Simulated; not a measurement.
## A series of single points on InSb

System: InSb (2 atoms in the cell).
Method: DFT PBE, scalar-relativistic, plane waves, PAW, PAW set soft_1, no spin polarisation.

The 7 runs differ only in the geometry, by a strain of the cell at fixed fractional positions. Against run 4, the strain is εxx = η, εxy = 0.07 η and εyy = η. The structure derives from a Materials Project entry.

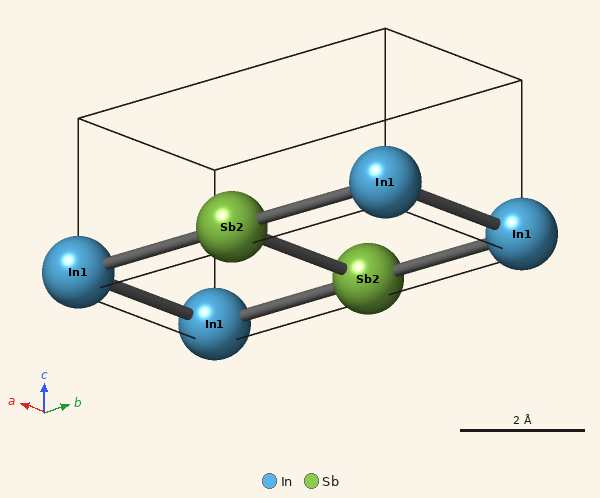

Figure 1. The structure of run 4 (ball-and-stick view of the cell of the calculation, seen at an oblique angle; atoms are numbered from 1 in the order of the input). An atom can appear more than once, as a periodic image.

### Input of run 4
```yaml
crystal:
  lattice:
    - [3.0908962324, -0.2267172386, 0.0]
    - [-0.4572451167, 6.2337439221, 0.0]
    - [0.0, 0.0, 3.0908537438]
  atoms:
    - { symbol: In, position: [0.0, 0.0, 0.1241832772] }
    - { symbol: Sb, position: [0.0, 0.5, 0.1258167228] }
basis:
  ecutwfc: 420
kpoints:
  mp_grid: { grid: [14, 8, 14] }
hamiltonian:
  xc: pbe
  pseudopotentials: { kind: paw, paw: { folder: soft_1 } }
scf:
  occupations: { method: gaussian, width: 0.15 }
output:
  forces: true
  stress: true
  eigenvalues: true
```

Command:
```bash
dft run input.yaml --threads 2 --pin off --max-ram 4096MiB --backend cpu --events-out ev --progress --plain --runs-dir out
```

Lattice vectors (Å) and fractional positions of run 4:
```
   3.090896   -0.226717    0.000000
  -0.457245    6.233744    0.000000
   0.000000    0.000000    3.090854
In  0.000000  0.000000  0.124183
Sb  0.000000  0.500000  0.125817
```

Run 2 differs from it as follows:
```diff
-    - [3.0908962324, -0.2267172386, 0.0]
-    - [-0.4572451167, 6.2337439221, 0.0]
+    - [2.8643335386, -0.2267172386, 0.0]
+    - [-0.4572451167, 5.7768104926, 0.0]
```

### Results, with one run withheld

```csv
run,strain parameter η (%),"free energy per atom, from the lowest run given (meV)",pressure (GPa)
1,−11.0595,412.78,20.40
2,−7.3697,?,?
3,−3.6899,34.93,4.11
4,0.0000,0.00,0.12
5,3.6899,17.23,−2.40
6,7.3697,71.00,−3.85
7,11.0595,148.62,−4.60
```

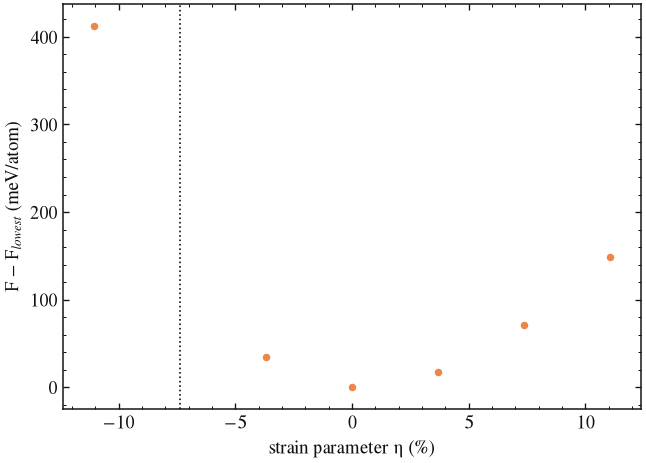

Figure 2. Free energy per atom of the runs given; the dotted line marks run 2.

Estimate the energy of run 2 from the others.

A cubic polynomial in the coordinate, fitted to the 6 runs given, misses them by at most 4.30 meV per atom. With x = η − 1.2283, it reads F = −3.2959 + 3.4178 x + 2.0187 x² − 0.082339 x³ (meV per atom). At run 2 it gives 168.89 meV per atom, and the run itself gives 155.06. The fit has its minimum at η = 0.4216 %. The fit misses that run by 13.83 meV per atom.

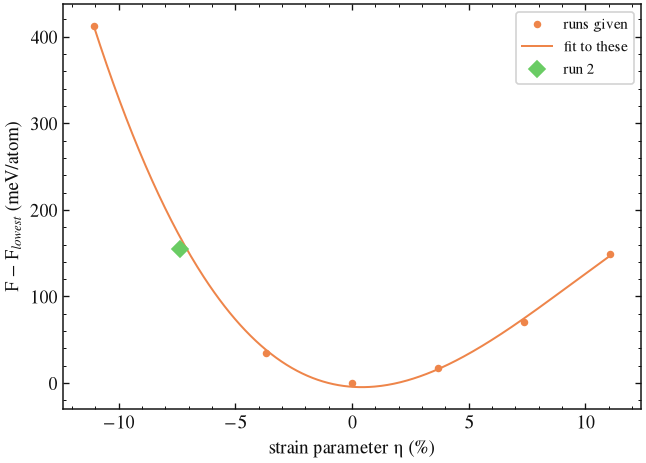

Figure 3. The fit and the withheld run.

### Output, shortened to warnings, some set-up lines, iterations and results (run 2)
```
Basis set: ecut = 420 eV, 995 PW (Γ), exchange–correlation on 40×80×48 points (8 copies of the dense FFT grid, shifted against one another)
Symmetry: 2 space group operations
k-points: 464 of 1568 (time reversal used)
Initial density: superposition of atomic densities (chi_scale 0.1, normalization cell, long waves kept (reshape's long-wave potential 0.03 eV rms))
[...]
SCF iter   1: F=—  HF=-12082.259244 eV  |F-HF|=—  |Δ(HF+E_count)|=         —  Δρ=2.36e-2  dr2=1.08e0  ethr=3.10e-3  ⟨swp⟩=5.8  Hψ=42966  notcnv=0
SCF iter   2: F=—  HF=-12082.122529 eV  |F-HF|=—  |Δ(HF+E_count)|=   1.37e-1  Δρ=1.48e-2  dr2=4.60e-1  ethr=3.10e-3  ⟨swp⟩=2.0  Hψ=13089  notcnv=0  defer=39
SCF iter   3: F=—  HF=-12082.023647 eV  |F-HF|=—  |Δ(HF+E_count)|=   9.89e-2  Δρ=2.69e-3  dr2=1.69e-2  ethr=1.64e-3  ⟨swp⟩=2.3  Hψ=11238  notcnv=0  defer=65
SCF iter   4: F=—  HF=-12082.021441 eV  |F-HF|=—  |Δ(HF+E_count)|=   2.21e-3  Δρ=1.39e-3  dr2=1.31e-3  ethr=6.05e-5  ⟨swp⟩=1.4  Hψ=11731  notcnv=0  defer=56
SCF iter   5: F=—  HF=-12082.021432 eV  |F-HF|=—  |Δ(HF+E_count)|=   8.81e-6  Δρ=4.03e-4  dr2=1.26e-4  ethr=4.69e-6  ⟨swp⟩=2.2  Hψ=12292  notcnv=0  defer=56
SCF iter   6: F=—  HF=-12082.021434 eV  |F-HF|=—  |Δ(HF+E_count)|=   1.30e-6  Δρ=8.49e-5  dr2=4.11e-6  ethr=4.50e-7  ⟨swp⟩=2.1  Hψ=12972  notcnv=0  defer=56
SCF iter   7: F=—  HF=-12082.021439 eV  |F-HF|=—  |Δ(HF+E_count)|=   4.91e-6  Δρ=1.81e-5  dr2=1.77e-7  ethr=1.47e-8  ⟨swp⟩=2.0  Hψ=12555  notcnv=0  defer=59
SCF iter   8: F=-12082.021439 eV  HF=-12082.021439 eV  |F-HF|=4.53e-9  |Δ(HF+E_count)|=   1.21e-7  Δρ=4.87e-6  dr2=1.26e-8  ethr=3.57e-10  ⟨swp⟩=7.6  Hψ=40366  notcnv=0
SCF 1 converged in 8 iterations: F = -12082.021439 eV  dr2 = 1.26e-8
SCF converged after 8 iterations
Free energy (F): -12082.021439 eV
Harris-Foulkes:  -12082.021439 eV  (|F-HF|=4.53e-9)
Internal energy: -12082.010146 eV  (E = F + TS)
E sigma→0 (E₀):  -12082.015792 eV
Entropy (-TS):   -0.011293 eV (-5.646 meV/atom)
Fermi energy:    11.771060 eV
--- Per-component energies (eV) ---
  E_band       = -150.754300
  E_kinetic    = 383.743911
  E_local      = -2484.743283  (includes V_loc(G=0)·N_el)
  E_nonlocal   = 716.760831
  E_hartree    = 1024.175943
  E_xc         = -243.952455
  E_vxc        = -182.940342  (∫ρ·V_xc dr)
  E_paw        = -8751.426997  (= ΣΔE_a)
  E_vpaw       = -631.929140  (= ΣTr[D̂ρ^β])
  E_aug_tail   = 0.000287  (compensation charges beyond the density's cutoff)
  E_ewald      = -2726.568383
  E_smearing   = -0.011293  (= −TS)
  E_closure    = -0.000000  (closes the sum)
  Σ components = -12082.021439   (vs F -12082.021439, Δ=0.00e0)
--- Forces (eV/Å), atoms counted from 1 ---
  atom   1  In     0.00000000     0.00000000    -0.00181444
  atom   2  Sb    -0.00000000     0.00000000     0.00181442
  max |Σ_I F_I| component: 1.54e-8 eV/Å
--- Stress (GPa, compression-positive) ---
       13.844092       0.805521      -0.000000
        0.805521      14.452131      -0.000000
       -0.000000      -0.000000       2.987972
  P = ⅓ Tr σ = 10.4281 GPa (104.281 kbar)
```

Timing: 7 timed runs behind this (PBE single point; inputs of 2 atoms) needed 20 to 29 s of wall time each (median 24 s), on 2 threads of Arm Neoverse V1. The hosts were shared with other jobs. The program was a development build.
